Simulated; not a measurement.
## Geometry relaxation of GaSn₇O₁₆ (part 1 of 3)

- system: GaSn₇O₁₆ (defect cell, 24 atoms in the cell)
- method: DFT PBE, scalar-relativistic, plane waves, PAW, spin-polarised

The structure derives from a Materials Project entry. It belongs to a series of runs on one base structure; here: Ga_Sn, charge +0, atoms relaxed at the host's cell.

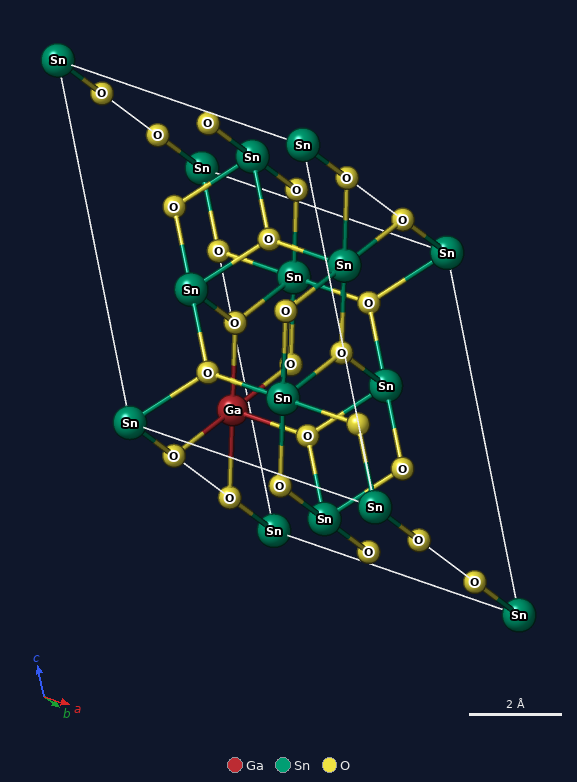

The starting structure (ball-and-stick view of the cell of the calculation, seen at an oblique angle).

## Summary

| quantity | value |
| --- | --- |
| outcome | converged |
| electrons treated | 207 |
| free energy | −55029.0381 eV |
| Fermi energy | 7.907 eV |
| gap on the k-point mesh | none (metallic) |
| net moment of the cell | 0.19 μB |
| integrated absolute moment | 0.20 μB |
| final volume | 301.82 Å³ |
| largest force (length of the vector) at the end | 0.008 eV/Å |
| hardware | 8 threads of Intel Xeon (Granite Rapids), 32 GiB of memory available, shared host |
| wall time | 21 s (CPU time 2.5 min) |
| peak memory | 1.8 GiB |

## Input
```yaml
crystal:
  lattice:
    - [4.8271899921, -4.8271899921, 0.0]
    - [4.8271899921, 4.8271899921, 0.0]
    - [-4.8271899921, 0.0, 6.4763047102]
  atoms:
    - { symbol: Ga, position: [0.125, 0.625, 0.25], spin: 0.143 }
    - { symbol: Sn, position: [0.375, 0.875, 0.75] }
    - { symbol: Sn, position: [0.625, 0.125, 0.25] }
    - { symbol: Sn, position: [0.875, 0.375, 0.75] }
    - { symbol: Sn, position: [0.0, 0.0, 0.0] }
    - { symbol: Sn, position: [0.25, 0.25, 0.5] }
    - { symbol: Sn, position: [0.5, 0.5, 0.0] }
    - { symbol: Sn, position: [0.75, 0.75, 0.5] }
    - { symbol: O, position: [0.8184234794, 0.625, 0.25], spin: 0.143 }
    - { symbol: O, position: [0.0684234794, 0.875, 0.75] }
    - { symbol: O, position: [0.3184234794, 0.125, 0.25] }
    - { symbol: O, position: [0.5684234794, 0.375, 0.75] }
    - { symbol: O, position: [0.4315765206, 0.625, 0.25], spin: 0.143 }
    - { symbol: O, position: [0.6815765206, 0.875, 0.75] }
    - { symbol: O, position: [0.9315765206, 0.125, 0.25] }
    - { symbol: O, position: [0.1815765206, 0.375, 0.75] }
    - { symbol: O, position: [0.0, 0.3065765206, 0.0], spin: 0.143 }
    - { symbol: O, position: [0.25, 0.5565765206, 0.5], spin: 0.143 }
    - { symbol: O, position: [0.5, 0.8065765206, 0.0] }
    - { symbol: O, position: [0.75, 0.0565765206, 0.5] }
    - { symbol: O, position: [0.0, 0.6934234794, 0.0], spin: 0.143 }
    - { symbol: O, position: [0.25, 0.9434234794, 0.5], spin: 0.143 }
    - { symbol: O, position: [0.5, 0.1934234794, 0.0] }
    - { symbol: O, position: [0.75, 0.4434234794, 0.5] }
  host:
    lattice:
      - [4.8271899921, 0.0, 0.0]
      - [0.0, 4.8271899921, 0.0]
      - [0.0, 0.0, 3.2381523551]
    atoms:
      - { symbol: Sn, position: [0.5, 0.5, 0.5] }
      - { symbol: Sn, position: [0.0, 0.0, 0.0] }
      - { symbol: O, position: [0.1934234794, 0.8065765206, 0.5] }
      - { symbol: O, position: [0.8065765206, 0.1934234794, 0.5] }
      - { symbol: O, position: [0.3065765206, 0.3065765206, 0.0] }
      - { symbol: O, position: [0.6934234794, 0.6934234794, 0.0] }
basis:
  ecutwfc: 420
  xc_grid: 2
kpoints:
  mp_grid: { grid: [3, 3, 3], shift: [0.0, 0.0, 0.0] }
hamiltonian:
  xc: pbe
scf:
  occupations: { method: gaussian, width: 0.02 }
  lower_state_search: "off"
output:
  forces: true
  stress: false
  eigenvalues: true
  populations: true
  charged_corrections:
    defect_position: [0.125, 0.625, 0.25]
    epsilon: [[14.0244, 0.0, 0.0], [0.0, 14.0244, 0.0], [0.0, 0.0, 10.8933]]
  write_density: true
  write_potential: true
  elf: true
  volumetric_format: npy
magnetization:
  spin_polarized: true
relax:
  adjacent_minimum: "off"
  f_tol: 0.03
  max_steps: 40
```

Launch command:
```bash
dft run input.yaml --threads 8 --pin off --max-ram 16384MiB --backend cpu --events-out ev --progress --plain --runs-dir out
```

## What the program printed
```
Engine: dft, x86_64-unknown-linux-gnu
Pseudopotentials: kind: paw
Pseudopotential: Ga, paw, valence charge 13, recommended cutoff 420 eV (normal), Ga.paw
Pseudopotential: Sn, paw, valence charge 14, recommended cutoff 420 eV (normal), Sn.paw
Pseudopotential: O, paw, valence charge 6, recommended cutoff 420 eV (normal), O.paw
Functional definition: PBE
  parameter kappa = 0.804
  parameter beta = 0.06672455060314922
  exchange = pbe_x(kappa = kappa, mu = beta*pi^2/3)
  correlation = pbe_c(beta = beta)
Crystal: 24 atoms, lattice volume = 301.819 Å³
Basis set: ecut = 420 eV, 5921 PW (Γ), exchange–correlation on 96×96×108 points (8 copies of the dense FFT grid, shifted against one another)
Bands: 129, of which v1, the nominal top of the filled ones, is band 104 counted from 1 (103 counted from 0)
Symmetry: 8 space group operations
Space group: Immm (ITA 71), of the structure as read, at distance tolerance 6.7e-5 Å
Magnetic group: BNS 71.533 (UNI 631), of the structure as read, at distance tolerance 6.7e-5 Å
k-points: 8 of 27
Non-local potential: Ga, projectors of the file, l = 0: 2, l = 1: 2, l = 2: 3, l = 3: 1
Non-local potential: Sn, projectors of the file, l = 0: 2, l = 1: 2, l = 2: 2, l = 3: 2
Non-local potential: O, projectors of the file, l = 0: 2, l = 1: 2, l = 2: 1
PAW form: soft (Blöchl's): semilocal exchange-correlation on the pseudo side does not see the compensation charge
PAW one-centre angular grid: Ga, 590 points (default); XC on 64 Gauss nodes
PAW one-centre angular grid: Sn, 590 points (default); XC on 64 Gauss nodes
PAW one-centre angular grid: O, 110 points (default); XC on 64 Gauss nodes
Initial density: superposition of atomic densities (chi_scale 0.1, normalization cell, long waves kept (reshape's long-wave potential 0.00 eV rms))
Starting moments: Σ|m| = 1.001 μB on 7 of 24 sites
Initial wavefunctions: pseudopotential atomic-orbital guess
Functional: x = pbe(κ = 0.804, μ = 0.2195149727645171), c = pbe(β = 0.06672455060314922)
SCF iter   1: F=—  HF=-55032.463894 eV  |F-HF|=—  |Δ(HF+E_count)|=         —  Δρ=4.32e-2 (↑3.90e-2 ↓4.32e-2)  dr2=1.36e1  dr2_m=8.60e-2  M=0.229 μB ∫|m|=0.396 μB  β_m=0.30  ethr=3.10e-3  ⟨swp⟩=5.5  Hψ=8108  notcnv=0  defer=66
preconditioner: auto → Kerker (q_TF=auto, 2.562 Å⁻¹)  [metal: Δε(μ)=0.023 eV  Ē_g=19.478 eV  σ=0.020 eV  W_gap=0.46  n_scr=84 (ndim 8)  ℏωp=30.8 eV  f_vac=0.000  D(μ)=12.48/eV (n_scr^D=104)]
spin=Collinear: Kerker preconditioning applied to the charge; magnetization (m = ρ↑ − ρ↓) channel mixes plain (no charge-response kernel on spin).
SCF iter   2: F=—  HF=-55030.428854 eV  |F-HF|=—  |Δ(HF+E_count)|=    2.04e0  Δρ=2.99e-2 (↑2.72e-2 ↓2.99e-2)  dr2=6.23e0  dr2_m=4.84e-2  M=0.185 μB ∫|m|=0.328 μB  β_m=0.30  ethr=3.10e-3  ⟨swp⟩=2.0  Hψ=2503  notcnv=0  defer=282
SCF iter   3: F=—  HF=-55028.959547 eV  |F-HF|=—  |Δ(HF+E_count)|=    1.47e0  Δρ=1.19e-2 (↑1.19e-2 ↓1.13e-2)  dr2=8.19e-1  dr2_m=2.63e-2  M=0.185 μB ∫|m|=0.293 μB  β_m=0.30  ethr=3.01e-3  ⟨swp⟩=2.3  Hψ=2995  notcnv=0  defer=282
SCF iter   4: F=—  HF=-55028.842359 eV  |F-HF|=—  |Δ(HF+E_count)|=   1.17e-1  Δρ=3.67e-3 (↑3.67e-3 ↓3.59e-3)  dr2=1.19e-1  dr2_m=1.40e-2  M=0.185 μB ∫|m|=0.269 μB  β_m=0.30  ethr=3.96e-4  ⟨swp⟩=2.0  Hψ=3342  notcnv=0  defer=290
SCF iter   5: F=—  HF=-55028.867823 eV  |F-HF|=—  |Δ(HF+E_count)|=   2.55e-2  Δρ=2.98e-3 (↑2.98e-3 ↓2.89e-3)  dr2=6.51e-2  dr2_m=7.73e-3  M=0.185 μB ∫|m|=0.251 μB  β_m=0.30  ethr=5.73e-5  ⟨swp⟩=2.0  Hψ=1892  notcnv=0  defer=290
SCF iter   6: F=—  HF=-55028.896647 eV  |F-HF|=—  |Δ(HF+E_count)|=   2.88e-2  Δρ=1.50e-3 (↑1.46e-3 ↓1.50e-3)  dr2=1.12e-2  dr2_m=4.33e-3  M=0.185 μB ∫|m|=0.238 μB  β_m=0.30  ethr=3.15e-5  ⟨swp⟩=2.4  Hψ=2740  notcnv=0  defer=290
SCF iter   7: F=—  HF=-55028.895821 eV  |F-HF|=—  |Δ(HF+E_count)|=   8.26e-4  Δρ=1.10e-3 (↑1.07e-3 ↓1.10e-3)  dr2=2.92e-3  dr2_m=2.45e-3  M=0.185 μB ∫|m|=0.229 μB  β_m=0.30  ethr=5.39e-6  ⟨swp⟩=2.0  Hψ=2839  notcnv=0  defer=290
Mixer restart at iter 7: flushing history
spin-set hold released at iteration 7 (site moments contracting): the magnetisation degrees of freedom join the quasi-Newton model from the next iteration; the mixer history was flushed
SCF iter   8: F=—  HF=-55028.897221 eV  |F-HF|=—  |Δ(HF+E_count)|=   1.40e-3  Δρ=8.49e-4 (↑7.96e-4 ↓8.49e-4)  dr2=2.05e-3  dr2_m=1.42e-3  M=0.185 μB ∫|m|=0.224 μB  β_m=0.65  ethr=1.41e-6  ⟨swp⟩=1.1  Hψ=1813  notcnv=0  defer=290
SCF iter   9: F=—  HF=-55028.899305 eV  |F-HF|=—  |Δ(HF+E_count)|=   2.08e-3  Δρ=1.91e-4 (↑1.91e-4 ↓1.44e-4)  dr2=4.17e-4  dr2_m=4.37e-5  M=0.185 μB ∫|m|=0.208 μB  β_m=0.78  ethr=9.89e-7  ⟨swp⟩=2.4  Hψ=2911  notcnv=0  defer=290
SCF iter  10: F=—  HF=-55028.899387 eV  |F-HF|=—  |Δ(HF+E_count)|=   8.21e-5  Δρ=1.08e-4 (↑8.74e-5 ↓1.08e-4)  dr2=2.14e-4  dr2_m=3.16e-6  M=0.185 μB ∫|m|=0.204 μB  β_m=0.74  ethr=2.01e-7  ⟨swp⟩=2.1  Hψ=2608  notcnv=0  defer=290
SCF iter  11: F=—  HF=-55028.899372 eV  |F-HF|=—  |Δ(HF+E_count)|=   1.51e-5  Δρ=7.77e-5 (↑6.53e-5 ↓7.77e-5)  dr2=8.48e-5  dr2_m=1.08e-6  M=0.185 μB ∫|m|=0.203 μB  β_m=0.74  ethr=1.03e-7  ⟨swp⟩=2.0  Hψ=2630  notcnv=0  defer=290
SCF iter  12: F=—  HF=-55028.899373 eV  |F-HF|=—  |Δ(HF+E_count)|=   1.60e-6  Δρ=7.12e-5 (↑4.69e-5 ↓7.12e-5)  dr2=4.32e-5  dr2_m=1.35e-6  M=0.185 μB ∫|m|=0.203 μB  β_m=0.66  ethr=4.10e-8  ⟨swp⟩=2.0  Hψ=2627  notcnv=0  defer=290
iter 13 did not close the SCF: its close was put off for a magnetic moment that had not settled (scf_convergence_deferred on its scf_iter line)
SCF iter  13: F=-55028.899367 eV  HF=-55028.899370 eV  |F-HF|=2.96e-6  |Δ(HF+E_count)|=   3.19e-6  Δρ=2.07e-5 (↑2.07e-5 ↓1.49e-5)  dr2=5.20e-6  dr2_m=4.02e-7  M=0.185 μB ∫|m|=0.204 μB  β_m=0.78  ethr=1.09e-8  ⟨swp⟩=19.6  Hψ=19268  notcnv=0
iter 14 did not close the SCF: its close was put off for a magnetic moment that had not settled (scf_convergence_deferred on its scf_iter line)
SCF iter  14: F=-55028.899369 eV  HF=-55028.899371 eV  |F-HF|=1.60e-6  |Δ(HF+E_count)|=   4.88e-7  Δρ=1.95e-5 (↑7.83e-6 ↓1.95e-5)  dr2=2.05e-6  dr2_m=1.29e-7  M=0.185 μB ∫|m|=0.204 μB  β_m=0.68  ethr=2.51e-9  ⟨swp⟩=9.0  Hψ=14644  notcnv=0
SCF iter  15: F=-55028.899370 eV  HF=-55028.899371 eV  |F-HF|=1.25e-7  |Δ(HF+E_count)|=   2.20e-7  Δρ=4.43e-6 (↑4.43e-6 ↓2.93e-6)  dr2=2.22e-7  dr2_m=1.61e-8  M=0.185 μB ∫|m|=0.204 μB  ethr=9.92e-10  ⟨swp⟩=7.4  Hψ=12988  notcnv=0
SCF 1 converged in 15 iterations: F = -55028.899370 eV  dr2 = 2.22e-7
  greatest PAW one-centre occupation: 0.997 electrons in one spin orbital (limit 2), on the Ga atom at site 0 (counted from 0), in its partial waves of l = 2
relax step   1: F+E_penalty+E_count = -55028.89937044 eV  Δ(F+E_penalty+E_count) = +0.000e0 eV  max|allowed force component| = 6.912e-1 eV/Å  Δτ_max = 0.0000 Å  (15 SCF iters, dr2 threshold 2.25e-5 eV, accepted)
Initial density: handed on by an earlier stage of this run
Starting moments: Σ|m| = 1.001 μB on 7 of 24 sites; this step starts from the density that it was given
Initial wavefunctions: those handed on with the density
iter 1 solved again at ethr=4.25e-5 eV; its pass at ethr=3.10e-3 eV (dr2=8.80e-2 eV) is discarded
SCF iter   1: F=—  HF=-55029.046267 eV  |F-HF|=—  |Δ(HF+E_count)|=         —  Δρ=3.68e-3 (↑3.60e-3 ↓3.68e-3)  dr2=9.16e-2  dr2_m=7.11e-4  M=0.183 μB ∫|m|=0.202 μB  β_m=0.30  ethr=4.25e-5  ⟨swp⟩=1.5  Hψ=6646  notcnv=0  defer=292
preconditioner: auto → Kerker (q_TF=auto, 2.562 Å⁻¹)  [metal: Δε(μ)=0.007 eV  Ē_g=18.973 eV  σ=0.020 eV  W_gap=0.19  n_scr=84 (ndim 8)  ℏωp=30.8 eV  f_vac=0.039  D(μ)=9.29/eV (n_scr^D=68)]
spin=Collinear: Kerker preconditioning applied to the charge; magnetization (m = ρ↑ − ρ↓) channel mixes plain (no charge-response kernel on spin).
SCF iter   2: F=—  HF=-55029.031216 eV  |F-HF|=—  |Δ(HF+E_count)|=   1.51e-2  Δρ=2.39e-3 (↑2.39e-3 ↓2.34e-3)  dr2=3.29e-2  dr2_m=3.10e-4  M=0.185 μB ∫|m|=0.203 μB  β_m=0.50  ethr=4.25e-5  ⟨swp⟩=2.0  Hψ=2340  notcnv=0  defer=292
SCF iter   3: F=—  HF=-55029.023184 eV  |F-HF|=—  |Δ(HF+E_count)|=   8.03e-3  Δρ=9.14e-4 (↑8.50e-4 ↓9.14e-4)  dr2=7.65e-3  dr2_m=7.76e-5  M=0.185 μB ∫|m|=0.203 μB  β_m=0.52  ethr=1.59e-5  ⟨swp⟩=2.0  Hψ=3534  notcnv=0  defer=292
SCF iter   4: F=—  HF=-55029.022339 eV  |F-HF|=—  |Δ(HF+E_count)|=   8.45e-4  Δρ=2.64e-4 (↑2.64e-4 ↓2.44e-4)  dr2=1.31e-3  dr2_m=5.67e-6  M=0.185 μB ∫|m|=0.203 μB  β_m=0.73  ethr=3.70e-6  ⟨swp⟩=2.1  Hψ=3345  notcnv=0  defer=292
SCF iter   5: F=—  HF=-55029.022261 eV  |F-HF|=—  |Δ(HF+E_count)|=   7.79e-5  Δρ=2.16e-4 (↑1.49e-4 ↓2.16e-4)  dr2=6.06e-4  dr2_m=4.89e-6  M=0.185 μB ∫|m|=0.203 μB  β_m=0.69  ethr=6.31e-7  ⟨swp⟩=2.1  Hψ=3200  notcnv=0  defer=292
SCF iter   6: F=—  HF=-55029.022181 eV  |F-HF|=—  |Δ(HF+E_count)|=   7.99e-5  Δρ=1.16e-4 (↑1.02e-4 ↓1.16e-4)  dr2=1.31e-4  dr2_m=3.64e-7  M=0.185 μB ∫|m|=0.203 μB  β_m=0.67  ethr=2.93e-7  ⟨swp⟩=2.0  Hψ=2649  notcnv=0  defer=292
SCF iter   7: F=-55029.022158 eV  HF=-55029.022169 eV  |F-HF|=1.08e-5  |Δ(HF+E_count)|=   1.26e-5  Δρ=2.93e-5 (↑2.79e-5 ↓2.93e-5)  dr2=1.75e-5  dr2_m=3.80e-8  M=0.185 μB ∫|m|=0.203 μB  ethr=1.44e-8  ⟨swp⟩=17.4  Hψ=18535  notcnv=0
SCF 2 converged in 7 iterations: F = -55029.022158 eV  dr2 = 1.75e-5
relax step   2: F+E_penalty+E_count = -55029.02215787 eV  Δ(F+E_penalty+E_count) = -1.228e-1 eV  max|allowed force component| = 1.684e-1 eV/Å  Δτ_max = 0.0542 Å  (7 SCF iters, dr2 threshold 2.99e-5 eV, accepted)
```
